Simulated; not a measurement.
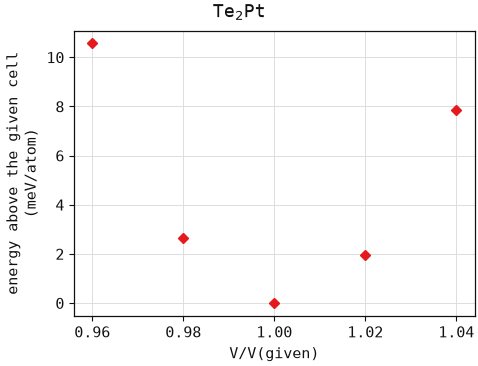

The picture above shows the energy above the given cell against V/V(given) for Te₂Pt, space group P-3m1 (No. 164).

Cell as given: a = 4.066 Å, b = 4.066 Å, c = 5.111 Å, α = 90.00°, β = 90.00°, γ = 120.00°; 3 atoms.

How it was computed, with an electronic-structure code: plane-wave density functional theory, PAW datasets, Gaussian smearing 0.05 eV: equation of state, the given zero-pressure cell scaled in volume with shape and atoms relaxed (as far as symmetry leaves them free). Level: BLYP with D3(BJ), no spin polarisation. The state reached is without moments.

```tsv
setting	value
exact exchange fraction	0
fraction rule	fixed
exchange screening	0 1/Å
wave cutoff	420 eV
k mesh	8×8×6
```

V(given) is 24.39 Å³/atom.

Question: At which V/V(given) is the energy above the given cell least?

Answer: The lowest computed point is at V/V(given) 1.00 (0.00 meV/atom).

Question: What does the calculation give for the bulk modulus?

Answer: 74.6 GPa.

Limits of the calculation: no spin-orbit coupling, which matters for these elements.

Time and hardware: 5 of the runs behind this (inputs of 3 atoms) took 5.3 to 7.6 s of wall time each (median 5.8 s), on 4 threads of Arm Neoverse V2. The hosts were shared, so the times are rough. The program was a development build.
